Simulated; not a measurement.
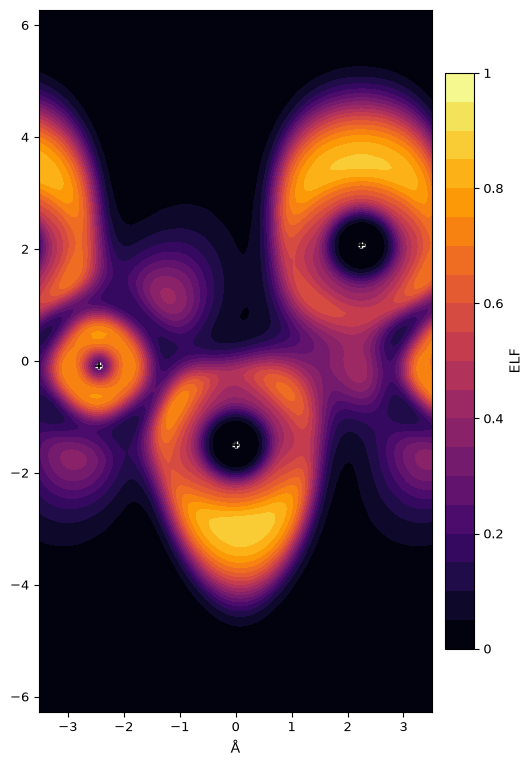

The ELF on a plane through atoms (crosses mark nuclei in the plane).

Theory: DFT r2SCAN, scalar-relativistic, plane waves, PAW.

Candidates:
A. Te2Mo (slab), a = 3.39 Å, b = 6.33 Å, c = 34.22 Å, α = 90.00°, β = 90.00°, γ = 90.00°. Computed without spin polarisation.
B. CaBr2, a = 6.27 Å, b = 6.72 Å, c = 4.14 Å, α = 90.00°, β = 90.00°, γ = 90.00°. Space group Pnnm; changed on purpose from its base cell (volume × 0.88, shape and atoms relaxed); computed pressure about 4 GPa in this cell.

### Which candidate gave the map?

Candidate A: Te2Mo on the (100) plane of the calculation cell, a cut from vacuum to vacuum, which holds Te and Mo. Te–Mo (2.82 Å): the ELF peaks at about 0.75 between the atoms.

Of two timed runs behind this (inputs of 6 atoms), the shorter took 78 s of wall time and the longer 79 s, on 1 to 4 threads of Arm Neoverse V1 or Arm Neoverse V2. The hosts were shared with other jobs. The program was a development build.
